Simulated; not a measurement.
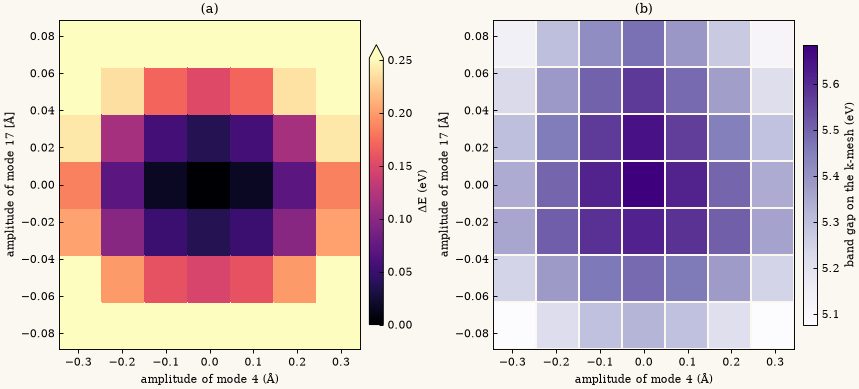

SiO₂ (P3_121, No. 152; 9 atoms in the cell). The energy is mapped over two normal modes frozen in (zone-centre modes of the 9-atom cell of this scan). First axis: amplitude of mode 4 (113 cm⁻¹), largest displacement. Second axis: amplitude of mode 17 (661 cm⁻¹), largest displacement. Nothing is relaxed (the cell and all other modes fixed). The scan uses a 7 × 7 grid. Points are written as (first, second). Energies are in eV per cell, from the lowest grid point. Level of theory: DFT PBE, scalar-relativistic, plane waves, PAW. Settings: cutoff 520 eV, k-mesh 6×6×4 in the order of the run's cell vectors, gaussian smearing 0.05 eV, no spin polarisation.

Panel (a) is the energy; panel (b) is the computed band gap on the k-mesh, in eV.

The picture shows one coloured cell a grid point, one colour for all values above the top of the scale.

Question: How does the band gap on the k-mesh vary over the map, and what is it at the lowest grid point?

Answer: It runs from 5.08 eV at (0.295 Å, −0.076 Å) to 5.68 eV at (0.000 Å, 0.000 Å). At the lowest grid point, (0.000 Å, 0.000 Å), it is 5.68 eV.

PAW datasets: the set soft_1.

The run behind this (9 atoms in its input) took 31 min of wall time on 2 threads of Arm Neoverse N1. The command was `dft run input.yaml --threads 2 --pin off --max-ram 4096MiB --backend cpu --events-out ev --progress --plain --runs-dir out`. The host was shared with other jobs. The program was a development build.
